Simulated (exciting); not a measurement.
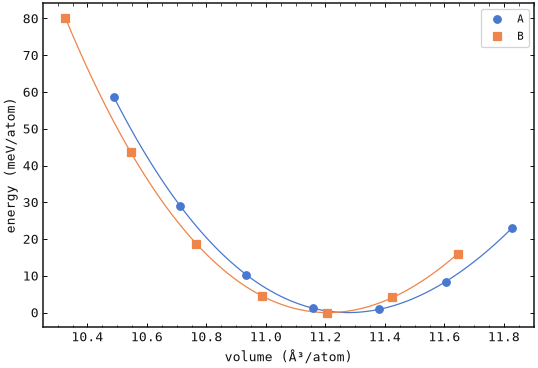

The figure compares two calculations of the energy against volume, each curve from its own zero. The first is for NbC, space group Fm-3m (No. 225).

The cell holds 2 atoms.

Method: all-electron LAPW DFT, no spin polarisation; energies at scaled volumes of the given cell, shape and fractions fixed, counted from the fit's minimum, third-order Birch-Murnaghan fit (exciting sodium). Level: PBE.

| setting | value |
| --- | --- |
| k mesh | 10×10×10 |
| occupations | Fermi–Dirac |
| smearing width | 0.05 eV |
| potentials | all electron LAPW+lo, shipped species files |
| program settings | rgkmax 7.5 |

In the second, Nb is replaced by Ta on all its sites, which gives TaC in the same structure.

Q: Which of A and B is the second calculation, and what did the change do?

A: B. The equilibrium volume falls from 11.28 to 11.21 Å³/atom (−0.6 %) and the bulk modulus rises from 299 to 322 GPa (+7.7 %).

V0 and the bulk modulus come from third-order Birch–Murnaghan fits.

Time and hardware: 14 of the runs behind this (PBE equation of state; inputs of 2 atoms) took 81 s to 3.1 min of wall time each (median 2 min), on one thread of AMD EPYC 9R14 (Zen 4) or Arm Neoverse V2. Launch command: `OMP_NUM_THREADS=1 exciting_smp`. The hosts were shared with other jobs, which can slow a run.
